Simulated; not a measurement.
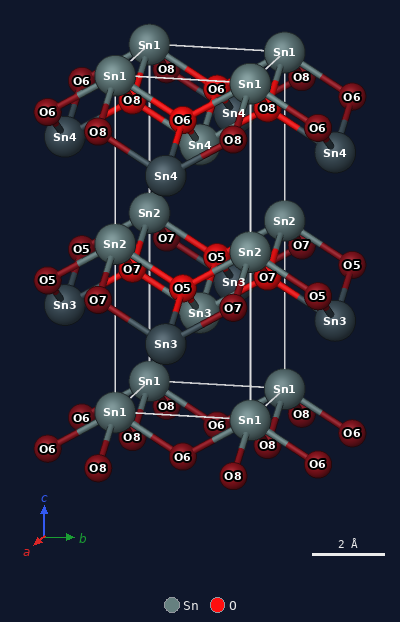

The structure as given in the input (ball-and-stick view of the cell of the calculation, seen slightly off an axis; neighbours outside the cell are drawn fainter; atoms are numbered from 1 in the order of the input). Near neighbours in the crystal (not all of them lie inside the picture): Sn has 4 O at 2.25 Å; O has 4 Sn at 2.25 Å.

**What a change does: single-point calculation on SnO**

System: SnO (8 atoms in the cell).
Method of run 1: DFT, PBE, dispersion d3bj, plane waves, PAW, no spin polarisation.

The structure derives from an entry of the Crystallography Open Database. Text and figures count atoms from 1; the logs count them from 0 in places.

## The input, run 1
```yaml
crystal:
  lattice:
    - [2.7396316941, -2.7396240793, 0.0]
    - [2.7396316941, 2.7396240793, 0.0]
    - [0.0, 0.0, 9.6130310678]
  atoms:
    - { symbol: Sn, position: [2.00656e-05, -2.00656e-05, -0.0019791282] }
    - { symbol: Sn, position: [-2.00656e-05, 2.00656e-05, 0.4980208718] }
    - { symbol: Sn, position: [0.499989998, 0.500010002, 0.2589800474] }
    - { symbol: Sn, position: [0.500010002, 0.499989998, 0.7589800474] }
    - { symbol: O, position: [1.000022022, 0.4999745005, 0.3784995404] }
    - { symbol: O, position: [-2.2022e-05, 0.5000254995, 0.8784995404] }
    - { symbol: O, position: [0.5000254995, -2.2022e-05, 0.3784995404] }
    - { symbol: O, position: [0.4999745005, 1.000022022, 0.8784995404] }
basis:
  ecutwfc: 420
kpoints:
  mp_grid: { grid: [10, 10, 4] }
hamiltonian:
  xc: pbe
  dispersion: d3bj
scf:
  occupations: { method: gaussian, width: 0.1 }
  convergence: { dr2_threshold: 1.0e-08 }
output:
  forces: true
  eigenvalues: true
  stress: true
```

Launched with:
```bash
dft run input.yaml --threads 2 --pin off --max-ram 5120MiB --backend cpu --events-out ev --progress --plain --runs-dir out
```

Hardware: 2 threads of Intel Xeon @ 2.70GHz, 189 GiB of memory available, shared host.

## Output, shortened to warnings, some set-up lines, iterations and results (run 1)
```
Warning: the atoms were moved onto the symmetric positions of the space group found under crystal.symmetry.tolerance 1.0e-5 (fractional; no operation is sought that the atoms, as they stand in a round, miss by more than twice it, and no atom is moved by as much as it), and the run uses the moved positions. Before a round's move an operation carried an atom to 5.58e-5 Å from where it should land, …
Warning: output.stress: scf.convergence.dr2_threshold = 1e-8 eV is looser than the 8e-10 eV advised for a printed stress (1e-10 eV for each atom of the cell: 8). What an SCF threshold leaves in a stress goes as its square root, and in the free energy as the threshold itself, and one threshold admits the most on a small cell: of the crystals measured, under no hybrid functional and no lock of the …
Basis set: ecut = 420 eV, 2857 PW (Γ), exchange–correlation on 54×54×144 points (8 copies of the dense FFT grid, shifted against one another)
Symmetry: 8 space group operations
k-points: 93 of 400
Initial density: superposition of atomic densities (neutral atoms: chi_scale 0, normalization atom), corrected by the library's trained network
[...]
SCF iter   1: F=—  HF=-26368.599213 eV  |F-HF|=—  |Δ(HF+E_count)|=         —  Δρ=1.26e-3  dr2=1.06e-3  ethr=1.77e-3  ⟨swp⟩=6.2  Hψ=17400  notcnv=0
SCF iter   2: F=—  HF=-26368.601150 eV  |F-HF|=—  |Δ(HF+E_count)|=   1.94e-3  Δρ=7.43e-4  dr2=5.88e-4  ethr=1.33e-6  ⟨swp⟩=2.3  Hψ=9013  notcnv=0
SCF iter   3: F=—  HF=-26368.601991 eV  |F-HF|=—  |Δ(HF+E_count)|=   8.41e-4  Δρ=6.50e-4  dr2=5.14e-4  ethr=7.35e-7  ⟨swp⟩=3.0  Hψ=9178  notcnv=0
SCF iter   4: F=—  HF=-26368.601921 eV  |F-HF|=—  |Δ(HF+E_count)|=   6.99e-5  Δρ=1.07e-4  dr2=2.04e-5  ethr=6.43e-7  ⟨swp⟩=2.0  Hψ=5542  notcnv=0
SCF iter   5: F=—  HF=-26368.601928 eV  |F-HF|=—  |Δ(HF+E_count)|=   7.44e-6  Δρ=3.28e-5  dr2=1.60e-6  ethr=2.54e-8  ⟨swp⟩=3.0  Hψ=8163  notcnv=0
SCF iter   6: F=—  HF=-26368.601929 eV  |F-HF|=—  |Δ(HF+E_count)|=   7.68e-7  Δρ=7.08e-6  dr2=7.33e-8  ethr=2.01e-9  ⟨swp⟩=2.0  Hψ=5716  notcnv=0
SCF iter   7: F=-26368.601929 eV  HF=-26368.601929 eV  |F-HF|=8.67e-9  |Δ(HF+E_count)|=   7.92e-8  Δρ=2.35e-6  dr2=7.07e-9  ethr=1.25e-11  ⟨swp⟩=7.9  Hψ=21276  notcnv=0
SCF 1 converged in 7 iterations: F = -26368.601929 eV  dr2 = 7.07e-9
SCF converged after 7 iterations
Free energy (F): -26368.601929 eV
Harris-Foulkes:  -26368.601929 eV  (|F-HF|=8.67e-9)
Internal energy: -26368.601623 eV  (E = F + TS)
E sigma→0 (E₀):  -26368.601776 eV
Entropy (-TS):   -0.000306 eV (-0.038 meV/atom)
Fermi energy:    9.530072 eV
--- Per-component energies (eV) ---
  E_band       = -396.983322
  E_kinetic    = 1444.531505
  E_local      = -5375.876909  (includes V_loc(G=0)·N_el)
  E_nonlocal   = 63.740435
  E_hartree    = 2896.467208
  E_xc         = -1825.234435
  E_vxc        = -760.208377  (∫ρ·V_xc dr)
  E_paw        = -17176.732965  (= ΣΔE_a)
  E_vpaw       = -1562.115515  (= ΣTr[D̂ρ^β])
  E_aug_tail   = 0.009573  (compensation charges beyond the density's cutoff)
  E_ewald      = -6393.682047
  E_disp       = -1.823988  (pairwise vdW)
  E_smearing   = -0.000306  (= −TS)
  E_closure    = 0.000000  (closes the sum)
  Σ components = -26368.601929   (vs F -26368.601929, Δ=0.00e0)
--- Forces (eV/Å), atoms counted from 1 ---
  atom   1  Sn     0.00000000     0.00062515     0.00016893
  atom   2  Sn     0.00000000    -0.00062515     0.00016893
  atom   3  Sn    -0.00000000    -0.00062515    -0.00016893
  atom   4  Sn    -0.00000000     0.00062515    -0.00016893
  atom   5  O      0.00000000     0.00064673     0.00000000
  atom   6  O      0.00000000    -0.00064673     0.00000000
  atom   7  O     -0.00000000     0.00064673     0.00000000
  atom   8  O     -0.00000000    -0.00064673     0.00000000
  max |Σ_I F_I| component: 1.08e-19 eV/Å
--- Stress (GPa, compression-positive) ---
       -1.738478       0.000000       0.000000
        0.000000      -1.738042      -0.000000
        0.000000      -0.000000      -0.596079
  P = ⅓ Tr σ = -1.3575 GPa (-13.575 kbar)
```

The input of run 2 differs as follows (lines with − go, lines with + come):
```diff
-    - [2.7396316941, -2.7396240793, 0.0]
-    - [2.7396316941, 2.7396240793, 0.0]
-    - [0.0, 0.0, 9.6130310678]
+    - [2.7125066278, -2.7124990884, 0.0]
+    - [2.7125066278, 2.7124990884, 0.0]
+    - [0.0, 0.0, 9.5178525424]
-    - { symbol: Sn, position: [2.00656e-05, -2.00656e-05, -0.0019791282] }
-    - { symbol: Sn, position: [-2.00656e-05, 2.00656e-05, 0.4980208718] }
-    - { symbol: Sn, position: [0.499989998, 0.500010002, 0.2589800474] }
-    - { symbol: Sn, position: [0.500010002, 0.499989998, 0.7589800474] }
-    - { symbol: O, position: [1.000022022, 0.4999745005, 0.3784995404] }
-    - { symbol: O, position: [-2.2022e-05, 0.5000254995, 0.8784995404] }
-    - { symbol: O, position: [0.5000254995, -2.2022e-05, 0.3784995404] }
-    - { symbol: O, position: [0.4999745005, 1.000022022, 0.8784995404] }
+    - { symbol: Sn, position: [-0.0001094899, 0.0001094899, 0.0002320635] }
+    - { symbol: Sn, position: [0.0001094899, -0.0001094899, 0.5002320635] }
+    - { symbol: Sn, position: [0.5001267851, 0.4998732149, 0.256772214] }
+    - { symbol: Sn, position: [0.4998732149, 0.5001267851, 0.756772214] }
+    - { symbol: O, position: [1.0001760648, 0.4998148992, 0.3784978612] }
+    - { symbol: O, position: [-0.0001760648, 0.5001851008, 0.8784978612] }
+    - { symbol: O, position: [0.5001851008, -0.0001760648, 0.3784978612] }
+    - { symbol: O, position: [0.4998148992, 1.0001760648, 0.8784978612] }
-  convergence: { dr2_threshold: 1.0e-08 }
```

How does run 2 compare with run 1?

With the same functional and potentials, run 2 lies 2.3 meV per atom lower. The gap of 0.23 eV on the mesh closes. The pressure goes from −1.36 to 0.04 GPa. The volume per atom goes from 18.04 to 17.51 Å³. The number of SCF iterations is the same. The plane waves at Γ go from 2857 to 2735.

## Output, shortened to warnings, some set-up lines, iterations and results (run 2)
```
Warning: at least one further symmetry operation maps every atom of the structure, as the run holds it, onto an atom to within 2.48e-5 (fractional), and is not used: no operation is sought that the atoms, as the run holds them, miss by more than 2.00e-5, twice crystal.symmetry.tolerance (1.0e-5). The run uses 4 unitary operations. The run imposes no operation that its atoms and lattice do not …
Basis set: ecut = 420 eV, 2735 PW (Γ), exchange–correlation on 54×54×128 points (8 copies of the dense FFT grid, shifted against one another)
Symmetry: 4 space group operations
k-points: 93 of 400 (time reversal used)
Initial density: superposition of atomic densities (neutral atoms: chi_scale 0, normalization atom), corrected by the library's trained network
[...]
SCF iter   1: F=—  HF=-26368.617460 eV  |F-HF|=—  |Δ(HF+E_count)|=         —  Δρ=1.57e-3  dr2=1.42e-3  ethr=1.77e-3  ⟨swp⟩=6.2  Hψ=17366  notcnv=0
SCF iter   2: F=—  HF=-26368.619301 eV  |F-HF|=—  |Δ(HF+E_count)|=   1.84e-3  Δρ=8.71e-4  dr2=7.18e-4  ethr=1.78e-6  ⟨swp⟩=2.1  Hψ=8914  notcnv=0
SCF iter   3: F=—  HF=-26368.619962 eV  |F-HF|=—  |Δ(HF+E_count)|=   6.61e-4  Δρ=6.16e-4  dr2=3.86e-4  ethr=8.97e-7  ⟨swp⟩=2.1  Hψ=6202  notcnv=0
SCF iter   4: F=—  HF=-26368.619968 eV  |F-HF|=—  |Δ(HF+E_count)|=   5.71e-6  Δρ=1.00e-4  dr2=1.52e-5  ethr=4.83e-7  ⟨swp⟩=2.0  Hψ=5605  notcnv=0
SCF iter   5: F=—  HF=-26368.619971 eV  |F-HF|=—  |Δ(HF+E_count)|=   2.97e-6  Δρ=3.32e-5  dr2=1.75e-6  ethr=1.91e-8  ⟨swp⟩=2.9  Hψ=7861  notcnv=0
SCF iter   6: F=—  HF=-26368.619973 eV  |F-HF|=—  |Δ(HF+E_count)|=   1.73e-6  Δρ=9.40e-6  dr2=1.51e-7  ethr=2.19e-9  ⟨swp⟩=2.0  Hψ=5739  notcnv=0
SCF iter   7: F=-26368.619973 eV  HF=-26368.619973 eV  |F-HF|=9.19e-9  |Δ(HF+E_count)|=   5.23e-8  Δρ=2.26e-6  dr2=7.07e-9  ethr=1.25e-10  ⟨swp⟩=9.1  Hψ=16562  notcnv=0
SCF 1 converged in 7 iterations: F = -26368.619973 eV  dr2 = 7.07e-9
SCF converged after 7 iterations
Free energy (F): -26368.619973 eV
Harris-Foulkes:  -26368.619973 eV  (|F-HF|=9.19e-9)
Internal energy: -26368.618832 eV  (E = F + TS)
E sigma→0 (E₀):  -26368.619402 eV
Entropy (-TS):   -0.001141 eV (-0.143 meV/atom)
Fermi energy:    9.981698 eV
--- Per-component energies (eV) ---
  E_band       = -366.718734
  E_kinetic    = 1446.961363
  E_local      = -5218.575046  (includes V_loc(G=0)·N_el)
  E_nonlocal   = 64.104737
  E_hartree    = 2832.820713
  E_xc         = -1825.763851
  E_vxc        = -761.056807  (∫ρ·V_xc dr)
  E_paw        = -17177.864864  (= ΣΔE_a)
  E_vpaw       = -1563.806035  (= ΣTr[D̂ρ^β])
  E_aug_tail   = 0.009569  (compensation charges beyond the density's cutoff)
  E_ewald      = -6488.431177
  E_disp       = -1.880276  (pairwise vdW)
  E_smearing   = -0.001141  (= −TS)
  E_closure    = -0.000000  (closes the sum)
  Σ components = -26368.619973   (vs F -26368.619973, Δ=0.00e0)
--- Forces (eV/Å), atoms counted from 1 ---
  atom   1  Sn     0.00000000     0.00088948     0.00425285
  atom   2  Sn     0.00000000    -0.00088948     0.00425285
  atom   3  Sn     0.00000000    -0.00033500    -0.00479528
  atom   4  Sn     0.00000000     0.00033500    -0.00479528
  atom   5  O      0.00034465     0.00157648     0.00027182
  atom   6  O     -0.00034465    -0.00157648     0.00027182
  atom   7  O     -0.00034465     0.00157648     0.00027182
  atom   8  O      0.00034465    -0.00157648     0.00027182
  max |Σ_I F_I| component: 2.41e-6 eV/Å
--- Stress (GPa, compression-positive) ---
        0.048095       0.000000       0.000000
        0.000000       0.048557       0.000000
        0.000000       0.000000       0.018914
  P = ⅓ Tr σ = 0.0385 GPa (0.385 kbar)
```

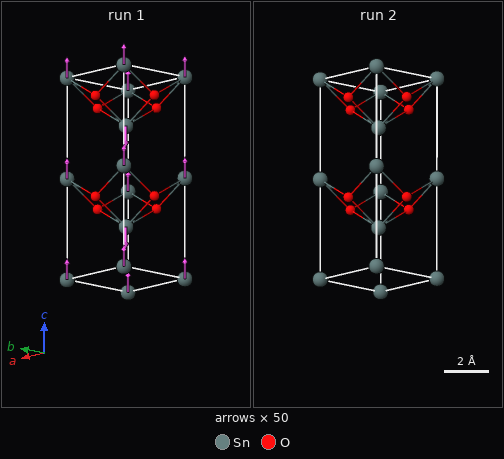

The two input geometries at one scale (ball-and-stick view of the cell of the calculation, seen at an oblique angle). The pink arrows on the first give the shifts of the atoms relative to the cell, with their mean removed, magnified 50 times. The largest moves relative to the cell, 0.021 Å, are those of Sn atoms. Largest moves by element: Sn 0.021 Å, O 0.001 Å. (The mean shift of all atoms is removed.) Cell: a = b 3.874 → 3.836 Å (−1.0 %), c 9.613 → 9.518 Å (−1.0 %). Volume −2.9 %. Among the contacts that change: O–Sn 2.252 → 2.241 Å.

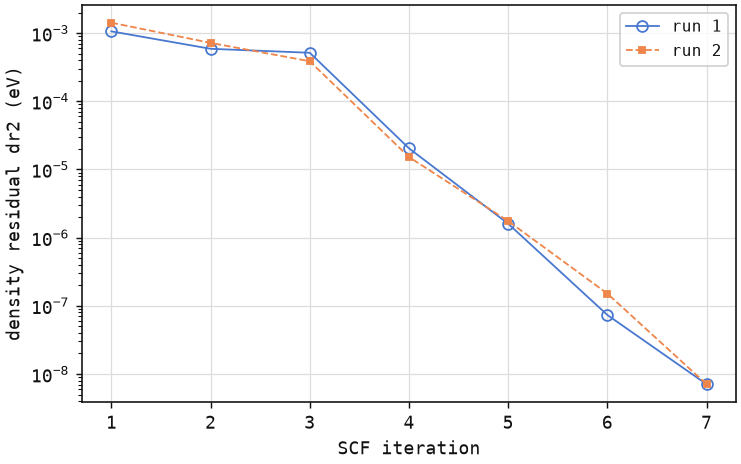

Convergence of the two runs: density residual dr2 against the SCF iteration. Run 1 takes 7 iterations in all, and run 2 takes 7.

## The two runs side by side

| quantity | run 1 | run 2 |
| --- | --- | --- |
| outcome | converged | converged |
| free energy per atom (eV) | −3296.0752 | −3296.0775 |
| gap on the mesh (eV) | 0.23 | 0.00 |
| pressure (GPa) | −1.36 | 0.04 |
| volume per atom (Å³) | 18.04 | 17.51 |
| largest force (eV/Å) | 0.001 | 0.005 |
| SCF iterations | 7 | 7 |
| irreducible k-points | 93 | 93 |
| plane waves at Γ | 2857 | 2735 |
| wall time (shared host) | 19 s | 24 s |

For run 1: Warnings: the SCF threshold is looser than advised for the printed stress; the structure was made exactly symmetric.
